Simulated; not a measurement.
System: Bi.

The calculation's input:

```
crystal:
  lattice:
    - [-1.9568224042, 1.9568224042, 1.9568224042]
    - [1.9568224042, -1.9568224042, 1.9568224042]
    - [1.9568224042, 1.9568224042, -1.9568224042]
  atoms:
    - { symbol: Bi, position: [0.0, 0.0, 0.0] }
basis:
  ecutwfc: 420
kpoints:
  mp_grid: { grid: [16, 16, 16] }
hamiltonian:
  xc: pbesol
scf:
  occupations: { method: fermi_dirac, width: 0.15 }
output:
  forces: true
  stress: true
  eigenvalues: true
  write_density: true
  write_potential: true
  elf: true
  volumetric_format: npy
relax:
  adjacent_minimum: "off"
  f_tol: 0.001
  max_steps: 60
  cell: { stress_tol: 0.01 }
```

Command:

```sh
dft run input.yaml --threads 1 --pin off --max-ram 4096MiB --backend cpu --events-out ev --progress --plain --runs-dir out
```

Below, planes, directions and counts refer to the conventional cell (a = 3.92 Å, b = 3.92 Å, c = 3.92 Å, α = 90.00°, β = 90.00°, γ = 90.00°).

The fields are those of the relaxed geometry.

Space group Im-3m; a cell that goes back to a database of computed crystals (as listed there, or changed since), not necessarily the ambient phase; computed without spin polarisation.

These are results of DFT PBEsol, scalar-relativistic, plane waves, PAW, not measurements.

**Predict the valence pseudo-density and electron localisation function between the atoms.**

Bi–Bi (3.39 Å): ρ is about 0.16 e/Å³ halfway; the ELF is about 0.30 at the midpoint.

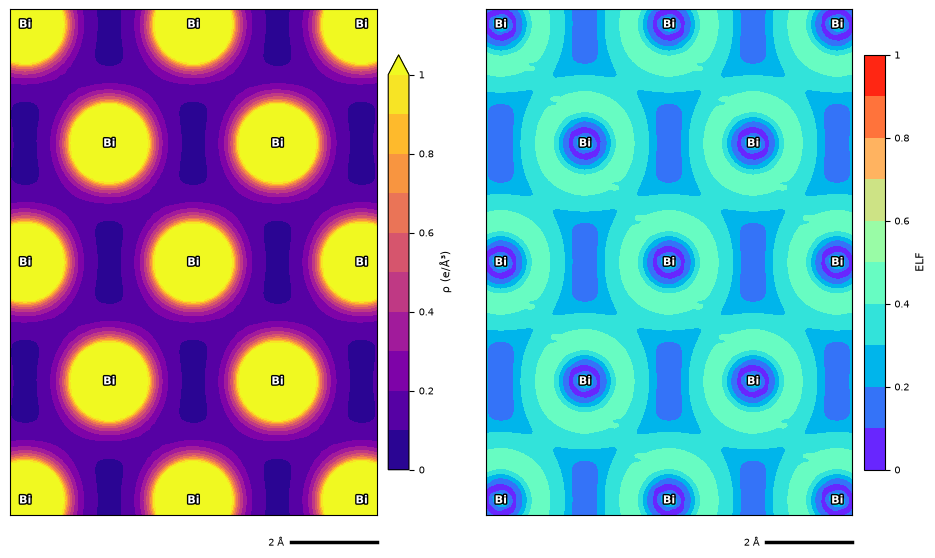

Computed valence pseudo-density and electron localisation function on the (011̄) plane of the conventional cell, in this order. 

In a PAW calculation such maps are meaningful between the atoms, not at the nuclei.

Timing: the PBEsol cell relaxation behind this took 13 s of wall time on one thread of Arm Neoverse V1, with a peak memory of 0.34 GiB. The host was shared, and the program was a development build.
